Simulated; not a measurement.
# SnO: geometry relaxation (part 1 of 2)

System: SnO (slab, 10 atoms in the cell).
Method: DFT PBE, scalar-relativistic, plane waves, PAW, no spin polarisation.

The structure derives from an entry of the Crystallography Open Database. It belongs to a series of runs on one base structure; here: (1 0 0) slab, atoms relaxed.

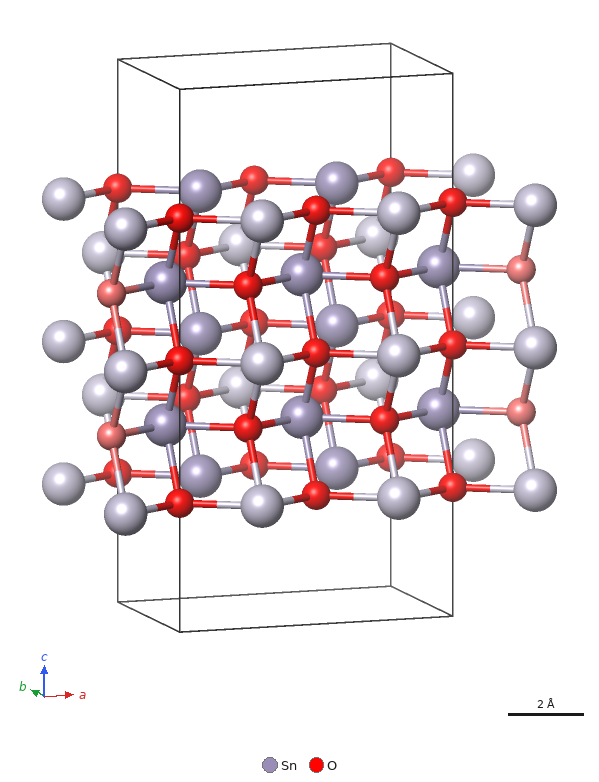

Fig. 1: The input geometry (ball-and-stick view of the 2 × 1 repeat of the cell, with the vacuum cut short, seen slightly off an axis; neighbours outside the cell are drawn fainter). An atom can appear more than once, as a periodic image.

## Key numbers

```csv
quantity,value
outcome,converged
electrons treated,100
free energy,−32957.6176 eV
"vacuum level above the Fermi level, top face",3.94 eV
"vacuum level above the Fermi level, bottom face",3.94 eV
Fermi energy,1.491 eV
gap on the k-point mesh,0.85 eV
final volume,445.66 Å³
vacuum level above the Fermi level (upper face),3.94 eV
largest force (length of the vector) at the end,0.019 eV/Å
hardware,"1 thread of Intel Xeon (Granite Rapids), 32 GiB of memory available, shared host"
wall time,2.4 min
peak memory,0.82 GiB
```

## Input file
```yaml
crystal:
  lattice:
    - [3.8681707533, 0.0, 0.0]
    - [0.0, 5.0672768823, 0.0]
    - [0.0, 0.0, 22.7363415066]
  atoms:
    - { symbol: Sn, position: [0.5, 0.7712638065, 0.3298683738] }
    - { symbol: O, position: [0.0, 0.0, 0.3298683738] }
    - { symbol: Sn, position: [0.0, 0.2287361935, 0.4149341869] }
    - { symbol: O, position: [0.5, 0.0, 0.4149341869] }
    - { symbol: Sn, position: [0.5, 0.7712638065, 0.5] }
    - { symbol: O, position: [0.0, 0.0, 0.5] }
    - { symbol: Sn, position: [0.0, 0.2287361935, 0.5850658131] }
    - { symbol: O, position: [0.5, 0.0, 0.5850658131] }
    - { symbol: Sn, position: [0.5, 0.7712638065, 0.6701316262] }
    - { symbol: O, position: [0.0, 0.0, 0.6701316262] }
basis:
  ecutwfc: 420
kpoints:
  mp_grid: { grid: [9, 7, 1] }
hamiltonian:
  xc: pbe
scf:
  occupations: { method: gaussian, width: 0.05 }
output:
  forces: true
  eigenvalues: true
relax:
  adjacent_minimum: "off"
  f_tol: 0.02
  max_steps: 60
efield:
  axis: 3
  dipole_correction: true
  ramp_width: 0.04
```

Command:
```bash
dft run input.yaml --threads 1 --pin off --max-ram 2560MiB --backend cpu --events-out ev --progress --plain --runs-dir out
```

## Log
```
Engine: dft, x86_64-unknown-linux-gnu
Pseudopotentials: kind: paw
Pseudopotential: Sn, paw, valence charge 14, recommended cutoff 420 eV (normal), Sn.paw
Pseudopotential: O, paw, valence charge 6, recommended cutoff 420 eV (normal), O.paw
Functional definition: PBE
  parameter kappa = 0.804
  parameter beta = 0.06672455060314922
  exchange = pbe_x(kappa = kappa, mu = beta*pi^2/3)
  correlation = pbe_c(beta = beta)
Crystal: 10 atoms, lattice volume = 445.657 Å³
Basis set: ecut = 420 eV, 8775 PW (Γ), exchange–correlation on 54×72×320 points (8 copies of the dense FFT grid, shifted against one another)
Bands: 60, of which v1, the nominal top of the filled ones, is band 50 counted from 1 (49 counted from 0)
Symmetry: 2 space group operations
k-points: 20 of 63 (time reversal used)
Non-local potential: Sn, projectors of the file, l = 0: 2, l = 1: 2, l = 2: 2, l = 3: 2
Non-local potential: O, projectors of the file, l = 0: 2, l = 1: 2, l = 2: 1
PAW form: soft (Blöchl's): semilocal exchange-correlation on the pseudo side does not see the compensation charge
PAW one-centre angular grid: Sn, 590 points (default); XC on 64 Gauss nodes
PAW one-centre angular grid: O, 110 points (default); XC on 64 Gauss nodes
Initial density: superposition of atomic densities (neutral atoms: chi_scale 0, normalization atom), corrected by the library's trained network
Initial wavefunctions: pseudopotential atomic-orbital guess
Functional: x = pbe(κ = 0.804, μ = 0.2195149727645171), c = pbe(β = 0.06672455060314922)
SCF iter   1: F=—  HF=-32957.412995 eV  |F-HF|=—  |Δ(HF+E_count)|=         —  Δρ=1.97e-3  dr2=2.30e-2  ethr=1.77e-3  p=0.000 e·Å  D=7.74e-14 V/Å  ΔV_dip=-0.00 eV  dr2_dipole=3.84e-8  V_vac-E_F(+/−)=3.84/3.84 eV  ⟨swp⟩=7.0  Hψ=4797  notcnv=0  defer=3
efield: sawtooth ramp at fractional position 0.9800 (placed from the atoms, in the widest stretch of the axis that holds none; the zero of the levels goes with the place), width 0.0400; the density the first Hamiltonian is built on has a dipole p = 0.000 e·Å; the dipole correction subtracts the counter field D = 7.74e-14 V/Å, which shifts the + side's vacuum level by -0.00 eV against the − side's; the planar-averaged density in the ramp window peaks in size at 1.7e-5 e/Å³
preconditioner: auto → Resta (q_TF=auto, 2.127 Å⁻¹)  ε∞=2.0  [insulator: Δε(μ)=0.765 eV  Ē_g=17.277 eV  σ=0.050 eV  W_gap=1.00  n_scr=78 (ndim 8)  ℏωp=17.6 eV  f_vac=0.532  D(μ)=0.00/eV (n_scr^D=0)  ε∞_Penn≈2.0  vacuum switching on, ρ_ref=2.2e-2 e/Å³]
SCF iter   2: F=—  HF=-32957.419024 eV  |F-HF|=—  |Δ(HF+E_count)|=   6.03e-3  Δρ=1.79e-3  dr2=1.79e-2  ethr=2.30e-5  p=-0.000 e·Å  D=-4.66e-5 V/Å  ΔV_dip=0.00 eV  dr2_dipole=1.69e-7  V_vac-E_F(+/−)=3.95/3.95 eV  ⟨swp⟩=3.2  Hψ=2851  notcnv=0  defer=58
SCF iter   3: F=—  HF=-32957.416927 eV  |F-HF|=—  |Δ(HF+E_count)|=   2.10e-3  Δρ=6.76e-4  dr2=1.87e-3  ethr=1.79e-5  p=0.000 e·Å  D=6.67e-6 V/Å  ΔV_dip=-0.00 eV  dr2_dipole=5.64e-9  V_vac-E_F(+/−)=3.90/3.90 eV  ⟨swp⟩=2.0  Hψ=1519  notcnv=0  defer=58
SCF iter   4: F=—  HF=-32957.417455 eV  |F-HF|=—  |Δ(HF+E_count)|=   5.28e-4  Δρ=3.88e-4  dr2=6.86e-4  ethr=1.87e-6  p=-0.000 e·Å  D=-5.21e-6 V/Å  ΔV_dip=0.00 eV  dr2_dipole=3.45e-9  V_vac-E_F(+/−)=3.92/3.92 eV  ⟨swp⟩=2.0  Hψ=1598  notcnv=0  defer=57
SCF iter   5: F=—  HF=-32957.417456 eV  |F-HF|=—  |Δ(HF+E_count)|=   9.11e-7  Δρ=8.14e-5  dr2=2.98e-5  ethr=6.86e-7  p=0.000 e·Å  D=3.94e-6 V/Å  ΔV_dip=-0.00 eV  dr2_dipole=1.27e-9  V_vac-E_F(+/−)=3.93/3.93 eV  ⟨swp⟩=2.0  Hψ=1530  notcnv=0  defer=57
iter 6 did not close the SCF: its close was put off until two iterations running show no level that it waits for move by more than its bar (scf_convergence_deferred on its scf_iter line)
SCF iter   6: F=-32957.417479 eV  HF=-32957.417475 eV  |F-HF|=4.01e-6  |Δ(HF+E_count)|=   1.95e-5  Δρ=3.91e-5  dr2=5.74e-6  ethr=1.00e-8  p=-0.000 e·Å  D=-3.62e-6 V/Å  ΔV_dip=0.00 eV  dr2_dipole=1.15e-9  V_vac-E_F(+/−)=3.93/3.93 eV  ⟨swp⟩=14.2  Hψ=5923  notcnv=0
iter 7 did not close the SCF: its close was put off until two iterations running show no level that it waits for move by more than its bar (scf_convergence_deferred on its scf_iter line)
SCF iter   7: F=-32957.417480 eV  HF=-32957.417481 eV  |F-HF|=1.09e-6  |Δ(HF+E_count)|=   5.50e-6  Δρ=2.54e-5  dr2=2.83e-6  ethr=5.74e-9  p=0.000 e·Å  D=6.19e-6 V/Å  ΔV_dip=-0.00 eV  dr2_dipole=3.38e-9  V_vac-E_F(+/−)=3.93/3.93 eV  ⟨swp⟩=5.8  Hψ=4593  notcnv=0
SCF iter   8: F=-32957.417481 eV  HF=-32957.417481 eV  |F-HF|=2.26e-7  |Δ(HF+E_count)|=   3.62e-7  Δρ=7.89e-6  dr2=1.91e-7  ethr=2.83e-9  p=-0.000 e·Å  D=-2.80e-6 V/Å  ΔV_dip=0.00 eV  dr2_dipole=6.99e-10  V_vac-E_F(+/−)=3.93/3.93 eV  ⟨swp⟩=4.0  Hψ=3769  notcnv=0
SCF 1 converged in 8 iterations: F = -32957.417481 eV  dr2 = 1.91e-7
  greatest PAW one-centre occupation: 0.993 electrons in one spin orbital (limit 2), on the Sn atom at site 4 (counted from 0), in its partial waves of l = 2
relax step   1: F+E_penalty+E_count = -32957.41748127 eV  Δ(F+E_penalty+E_count) = +0.000e0 eV  max|allowed force component| = 1.019e0 eV/Å  Δτ_max = 0.0000 Å  (8 SCF iters, dr2 threshold 1.00e-5 eV, accepted)
Initial density: handed on by an earlier stage of this run
Initial wavefunctions: those handed on with the density
iter 1 solved again at ethr=1.82e-4 eV; its pass at ethr=3.10e-3 eV (dr2=1.82e-1 eV) is discarded
SCF iter   1: F=—  HF=-32957.577612 eV  |F-HF|=—  |Δ(HF+E_count)|=         —  Δρ=5.22e-3  dr2=1.78e-1  ethr=1.82e-4  p=-0.000 e·Å  D=-2.80e-6 V/Å  ΔV_dip=0.00 eV  dr2_dipole=9.04e-10  V_vac-E_F(+/−)=3.86/3.86 eV  ⟨swp⟩=1.8  Hψ=4554  notcnv=0  defer=71
efield: sawtooth ramp at fractional position 0.9800 (handed on by an earlier solve), width 0.0400; the density the first Hamiltonian is built on has a dipole p = -0.000 e·Å; the dipole correction subtracts the counter field D = -2.80e-6 V/Å, which shifts the + side's vacuum level by +0.00 eV against the − side's; the planar-averaged density in the ramp window peaks in size at 1.4e-6 e/Å³
preconditioner: auto → Resta (q_TF=auto, 2.127 Å⁻¹)  ε∞=2.0  [insulator: Δε(μ)=0.954 eV  Ē_g=17.521 eV  σ=0.050 eV  W_gap=1.00  n_scr=78 (ndim 8)  ℏωp=17.6 eV  f_vac=0.537  D(μ)=0.00/eV (n_scr^D=0)  ε∞_Penn≈2.0  vacuum switching on, ρ_ref=2.2e-2 e/Å³]
SCF iter   2: F=—  HF=-32957.524835 eV  |F-HF|=—  |Δ(HF+E_count)|=   5.28e-2  Δρ=3.03e-3  dr2=3.36e-2  ethr=1.78e-4  p=0.000 e·Å  D=4.40e-6 V/Å  ΔV_dip=-0.00 eV  dr2_dipole=1.44e-9  V_vac-E_F(+/−)=3.87/3.87 eV  ⟨swp⟩=2.5  Hψ=1666  notcnv=0  defer=71
SCF iter   3: F=—  HF=-32957.524612 eV  |F-HF|=—  |Δ(HF+E_count)|=   2.23e-4  Δρ=2.79e-3  dr2=4.55e-2  ethr=3.36e-5  p=-0.000 e·Å  D=-1.17e-5 V/Å  ΔV_dip=0.00 eV  dr2_dipole=1.18e-8  V_vac-E_F(+/−)=3.94/3.94 eV  ⟨swp⟩=2.6  Hψ=2191  notcnv=0  defer=72
SCF iter   4: F=—  HF=-32957.517252 eV  |F-HF|=—  |Δ(HF+E_count)|=   7.36e-3  Δρ=6.21e-4  dr2=2.19e-3  ethr=3.36e-5  p=0.000 e·Å  D=4.17e-6 V/Å  ΔV_dip=-0.00 eV  dr2_dipole=1.19e-9  V_vac-E_F(+/−)=3.89/3.89 eV  ⟨swp⟩=2.0  Hψ=1846  notcnv=0  defer=73
SCF iter   5: F=—  HF=-32957.517238 eV  |F-HF|=—  |Δ(HF+E_count)|=   1.38e-5  Δρ=4.45e-4  dr2=1.02e-3  ethr=2.19e-6  p=-0.000 e·Å  D=-2.55e-6 V/Å  ΔV_dip=0.00 eV  dr2_dipole=7.90e-10  V_vac-E_F(+/−)=3.91/3.91 eV  ⟨swp⟩=2.0  Hψ=1662  notcnv=0  defer=73
SCF iter   6: F=—  HF=-32957.517081 eV  |F-HF|=—  |Δ(HF+E_count)|=   1.56e-4  Δρ=7.44e-5  dr2=1.84e-5  ethr=1.02e-6  p=0.000 e·Å  D=1.00e-6 V/Å  ΔV_dip=-0.00 eV  dr2_dipole=2.10e-11  V_vac-E_F(+/−)=3.91/3.91 eV  ⟨swp⟩=2.0  Hψ=1461  notcnv=0  defer=73
SCF iter   7: F=-32957.517091 eV  HF=-32957.517090 eV  |F-HF|=8.99e-7  |Δ(HF+E_count)|=   9.02e-6  Δρ=2.82e-5  dr2=2.50e-6  ethr=1.84e-8  p=-0.000 e·Å  D=-2.69e-7 V/Å  ΔV_dip=0.00 eV  dr2_dipole=4.24e-11  V_vac-E_F(+/−)=3.91/3.91 eV  ⟨swp⟩=14.3  Hψ=5366  notcnv=0
SCF 2 converged in 7 iterations: F = -32957.517091 eV  dr2 = 2.50e-6
  greatest PAW one-centre occupation: 0.993 electrons in one spin orbital (limit 2), on the Sn atom at site 2 (counted from 0), in its partial waves of l = 2
relax step   2: F+E_penalty+E_count = -32957.51709139 eV  Δ(F+E_penalty+E_count) = -9.961e-2 eV  max|allowed force component| = 5.352e-1 eV/Å  Δτ_max = 0.1344 Å  (7 SCF iters, dr2 threshold 6.49e-5 eV, accepted)
SCF iter   1: F=—  HF=-32957.621956 eV  |F-HF|=—  |Δ(HF+E_count)|=         —  Δρ=2.87e-3  dr2=4.86e-2  ethr=4.36e-4  p=-0.000 e·Å  D=-2.69e-7 V/Å  ΔV_dip=0.00 eV  dr2_dipole=8.12e-11  V_vac-E_F(+/−)=3.96/3.96 eV  ⟨swp⟩=4.2  Hψ=2645  notcnv=0  defer=67
efield: sawtooth ramp at fractional position 0.9800 (handed on by an earlier solve), width 0.0400; the density the first Hamiltonian is built on has a dipole p = -0.000 e·Å; the dipole correction subtracts the counter field D = -2.69e-7 V/Å, which shifts the + side's vacuum level by +0.00 eV against the − side's; the planar-averaged density in the ramp window peaks in size at 1.8e-7 e/Å³
preconditioner: auto → Resta (q_TF=auto, 2.127 Å⁻¹)  ε∞=2.0  [insulator: Δε(μ)=0.861 eV  Ē_g=17.439 eV  σ=0.050 eV  W_gap=1.00  n_scr=78 (ndim 8)  ℏωp=17.6 eV  f_vac=0.538  D(μ)=0.00/eV (n_scr^D=0)  ε∞_Penn≈2.0  vacuum switching on, ρ_ref=2.2e-2 e/Å³]
SCF iter   2: F=—  HF=-32957.608477 eV  |F-HF|=—  |Δ(HF+E_count)|=   1.35e-2  Δρ=1.77e-3  dr2=1.02e-2  ethr=4.86e-5  p=0.000 e·Å  D=1.92e-6 V/Å  ΔV_dip=-0.00 eV  dr2_dipole=1.20e-10  V_vac-E_F(+/−)=3.92/3.92 eV  ⟨swp⟩=2.0  Hψ=1834  notcnv=0  defer=72
SCF iter   3: F=—  HF=-32957.607291 eV  |F-HF|=—  |Δ(HF+E_count)|=   1.19e-3  Δρ=1.24e-3  dr2=7.64e-3  ethr=1.02e-5  p=-0.000 e·Å  D=-1.51e-6 V/Å  ΔV_dip=0.00 eV  dr2_dipole=2.27e-10  V_vac-E_F(+/−)=3.92/3.92 eV  ⟨swp⟩=2.0  Hψ=1696  notcnv=0  defer=72
SCF iter   4: F=—  HF=-32957.606011 eV  |F-HF|=—  |Δ(HF+E_count)|=   1.28e-3  Δρ=3.41e-4  dr2=6.04e-4  ethr=7.64e-6  p=0.000 e·Å  D=6.13e-7 V/Å  ΔV_dip=-0.00 eV  dr2_dipole=6.80e-12  V_vac-E_F(+/−)=3.94/3.94 eV  ⟨swp⟩=2.0  Hψ=1490  notcnv=0  defer=72
SCF iter   5: F=—  HF=-32957.605981 eV  |F-HF|=—  |Δ(HF+E_count)|=   2.94e-5  Δρ=1.70e-4  dr2=1.53e-4  ethr=6.04e-7  p=0.000 e·Å  D=3.62e-7 V/Å  ΔV_dip=-0.00 eV  dr2_dipole=4.16e-15  V_vac-E_F(+/−)=3.93/3.93 eV  ⟨swp⟩=2.0  Hψ=1500  notcnv=0  defer=72
SCF iter   6: F=-32957.605966 eV  HF=-32957.605966 eV  |F-HF|=3.48e-7  |Δ(HF+E_count)|=   1.52e-5  Δρ=4.69e-5  dr2=7.61e-6  ethr=1.79e-8  p=0.000 e·Å  D=3.53e-7 V/Å  ΔV_dip=-0.00 eV  dr2_dipole=1.33e-14  V_vac-E_F(+/−)=3.93/3.93 eV  ⟨swp⟩=13.4  Hψ=5911  notcnv=0
SCF 3 converged in 6 iterations: F = -32957.605966 eV  dr2 = 7.61e-6
relax step   3: F+E_penalty+E_count = -32957.60596624 eV  Δ(F+E_penalty+E_count) = -8.887e-2 eV  max|allowed force component| = 1.866e-1 eV/Å  Δτ_max = 0.0483 Å  (6 SCF iters, dr2 threshold 1.79e-5 eV, accepted)
SCF iter   1: F=—  HF=-32957.623708 eV  |F-HF|=—  |Δ(HF+E_count)|=         —  Δρ=2.34e-3  dr2=2.22e-2  ethr=3.70e-4  p=0.000 e·Å  D=3.53e-7 V/Å  ΔV_dip=-0.00 eV  dr2_dipole=1.00e-11  V_vac-E_F(+/−)=3.95/3.95 eV  ⟨swp⟩=4.5  Hψ=2507  notcnv=0  defer=77
efield: sawtooth ramp at fractional position 0.9800 (handed on by an earlier solve), width 0.0400; the density the first Hamiltonian is built on has a dipole p = 0.000 e·Å; the dipole correction subtracts the counter field D = 3.53e-7 V/Å, which shifts the + side's vacuum level by -0.00 eV against the − side's; the planar-averaged density in the ramp window peaks in size at 1.3e-6 e/Å³
preconditioner: auto → Resta (q_TF=auto, 2.127 Å⁻¹)  ε∞=2.0  [insulator: Δε(μ)=0.867 eV  Ē_g=17.459 eV  σ=0.050 eV  W_gap=1.00  n_scr=78 (ndim 8)  ℏωp=17.6 eV  f_vac=0.540  D(μ)=0.00/eV (n_scr^D=0)  ε∞_Penn≈2.0  vacuum switching on, ρ_ref=2.2e-2 e/Å³]
SCF iter   2: F=—  HF=-32957.618307 eV  |F-HF|=—  |Δ(HF+E_count)|=   5.40e-3  Δρ=1.18e-3  dr2=4.60e-3  ethr=2.22e-5  p=-0.000 e·Å  D=-3.60e-7 V/Å  ΔV_dip=0.00 eV  dr2_dipole=6.42e-12  V_vac-E_F(+/−)=3.91/3.91 eV  ⟨swp⟩=2.1  Hψ=1752  notcnv=0  defer=77
SCF iter   3: F=—  HF=-32957.618027 eV  |F-HF|=—  |Δ(HF+E_count)|=   2.80e-4  Δρ=7.59e-4  dr2=2.62e-3  ethr=4.60e-6  p=0.000 e·Å  D=8.80e-7 V/Å  ΔV_dip=-0.00 eV  dr2_dipole=1.06e-10  V_vac-E_F(+/−)=3.95/3.95 eV  ⟨swp⟩=2.0  Hψ=1597  notcnv=0  defer=77
SCF iter   4: F=—  HF=-32957.617460 eV  |F-HF|=—  |Δ(HF+E_count)|=   5.67e-4  Δρ=1.95e-4  dr2=1.30e-4  ethr=2.62e-6  p=-0.000 e·Å  D=-9.34e-7 V/Å  ΔV_dip=0.00 eV  dr2_dipole=3.42e-11  V_vac-E_F(+/−)=3.93/3.93 eV  ⟨swp⟩=2.0  Hψ=1572  notcnv=0  defer=77
SCF iter   5: F=—  HF=-32957.617463 eV  |F-HF|=—  |Δ(HF+E_count)|=   2.84e-6  Δρ=7.29e-5  dr2=2.46e-5  ethr=1.30e-7  p=0.000 e·Å  D=4.08e-7 V/Å  ΔV_dip=-0.00 eV  dr2_dipole=4.26e-11  V_vac-E_F(+/−)=3.94/3.94 eV  ⟨swp⟩=2.0  Hψ=1585  notcnv=0  defer=77
SCF iter   6: F=-32957.617462 eV  HF=-32957.617464 eV  |F-HF|=2.04e-6  |Δ(HF+E_count)|=   1.20e-6  Δρ=3.08e-5  dr2=3.81e-6  ethr=4.24e-9  p=-0.000 e·Å  D=-1.01e-6 V/Å  ΔV_dip=0.00 eV  dr2_dipole=3.95e-11  V_vac-E_F(+/−)=3.94/3.94 eV  ⟨swp⟩=13.7  Hψ=6279  notcnv=0
SCF 4 converged in 6 iterations: F = -32957.617462 eV  dr2 = 3.81e-6
relax step   4: F+E_penalty+E_count = -32957.61746202 eV  Δ(F+E_penalty+E_count) = -1.150e-2 eV  max|allowed force component| = 3.090e-2 eV/Å  Δτ_max = 0.0442 Å  (6 SCF iters, dr2 threshold 4.24e-6 eV, accepted)
```
